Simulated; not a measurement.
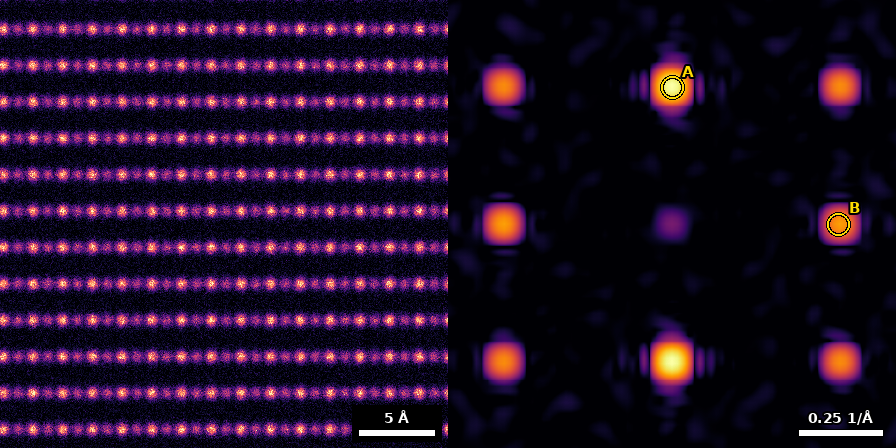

Dark-field STEM-like image of a crystal. The image is simulated as a sum over atoms of Z^1.7, blurred by a 0.59 Å probe (no channelling). The display is stretched by a gamma of 0.8; percentages refer to the linear signal. Shot noise was added.

The right panel is the modulus of the image's Fourier transform on a logarithmic scale.

### Which lattice spacings do the marked spots stand for, and what angle do A and B enclose?

A: 2.4 Å, B: 2.0 Å; A and B enclose about 90°.

The crystal is YbPd (Pm-3m, No. 221) along [211]; the spots are (0 -1 1) and (-1 1 1). Atomic positions: the input geometry of an electronic-structure calculation (not necessarily at equilibrium).

Time and hardware: the run behind this (2 atoms in its input) needed 4.2 s of wall time on 2 threads (processor not recorded). The program was a development build.
